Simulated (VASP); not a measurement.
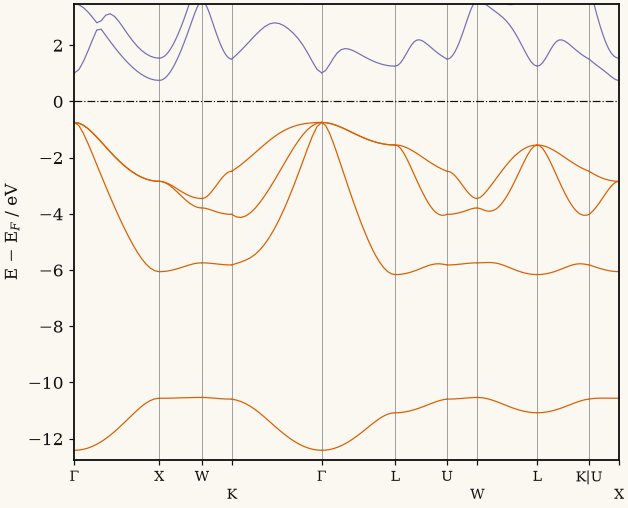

Band structure of zincblende AlAs, space group F-43m (No. 216), 2 atoms in the primitive cell (cubic a = 5.732 Å). Computed with VASP: PBE, VASP PAW PBE potentials, release 64 (Al, As), no spin polarisation, no spin-orbit coupling, 10×10×10 k mesh, 250 eV cutoff, Gaussian smearing of 0.02 eV. Energies are counted from the Fermi level, put mid-gap where there is a gap.

The material is gapped. The gap along this path is 1.50 eV and indirect, from the valence-band top at Γ to the conduction-band bottom at X; the smallest direct gap is 1.76 eV, at Γ. Three bands meet at the valence-band top at Γ: it is triply degenerate (spin aside). The direct gaps are 3.99 eV at U, 1.76 eV at Γ and 2.80 eV at L.

Spin-orbit coupling is left out, which matters for As. LDA, GGA and most meta-GGA functionals understate gaps. The cell was derived from a database entry in an earlier step, so it needn't be the measured one.

The PBE band structure behind this (2 atoms in its input) took 10 s on one MPI rank of Intel Xeon 6975P-C (Granite Rapids). The command was `mpirun -np 1 vasp_std > vasp.out`. The host was shared with other jobs.
